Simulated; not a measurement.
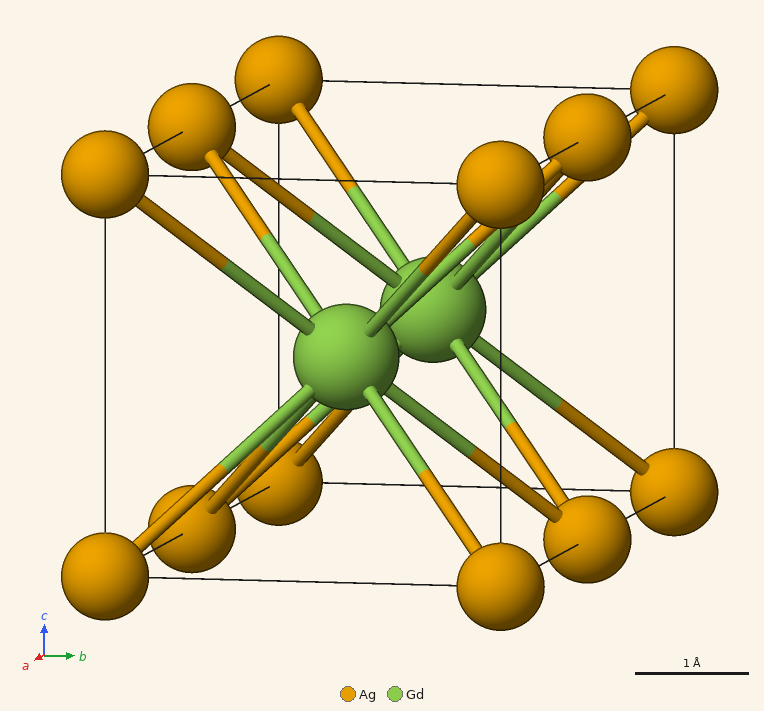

Structure drawing (ball-and-stick), viewed slightly off an axis. Atoms at the boundary of the simulation cell (the box) are drawn once for each face, edge or corner they touch.

```cif
data_structure
_symmetry_space_group_name_H-M 'P 1'
_symmetry_Int_Tables_number 1
_cell_length_a 7.1869
_cell_length_b 3.5935
_cell_length_c 3.5935
_cell_angle_alpha 90.000
_cell_angle_beta 90.000
_cell_angle_gamma 90.000
_cell_volume 92.80
loop_
_atom_site_label
_atom_site_type_symbol
_atom_site_fract_x
_atom_site_fract_y
_atom_site_fract_z
_atom_site_occupancy
Ag1 Ag 0.00000 0.00000 0.00000 1
Ag2 Ag 0.50000 0.00000 0.00000 1
Gd1 Gd 0.25000 0.50000 0.50000 1
Gd2 Gd 0.75000 0.50000 0.50000 1
```

Method used: DFT, PAW plane waves, PBE. It ran with a kinetic-energy cutoff of 420 eV, k-mesh 4×7×7, Methfessel-Paxton smearing of 0.012 eV, collinear spins.

Where do the moments sit, and how are they aligned?

In the lowest state found: ferromagnetic (within this cell). Site moments: 2 Gd +7.0 μB. The net spin moment of the whole cell is 14.5 μB, including what lies between the atoms and on sites without an arrow.

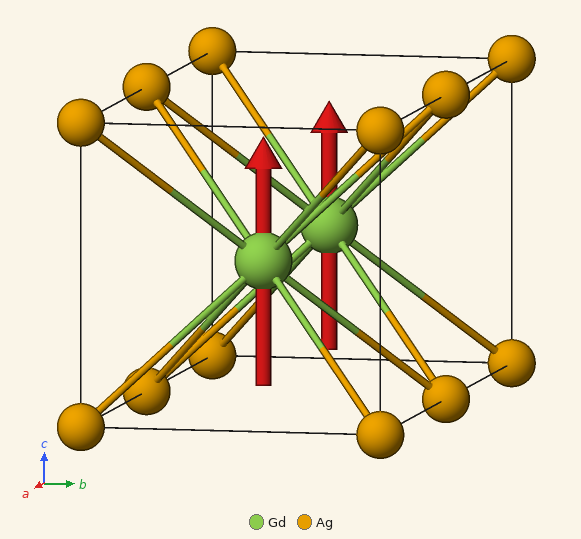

Arrows are the site magnetic moments above 0.25 μB; longer means larger, and red and blue are up and down (without spin-orbit coupling the axis itself is arbitrary).

The structure is a structure as deposited in the Crystallography Open Database, scaled to 96.2 % of the listed volume; no relaxation was done. An electronic-structure calculation with the program was run on it.

At this level of theory the cell isn't at rest (compressed, at 5 GPa), so its distances can differ from those at equilibrium, the more so the softer the solid, and its magnetic state may change on relaxation.

Run time: the run behind this (4 atoms in its input) needed 47 s of wall time on one thread (processor not recorded). The program was a development build.
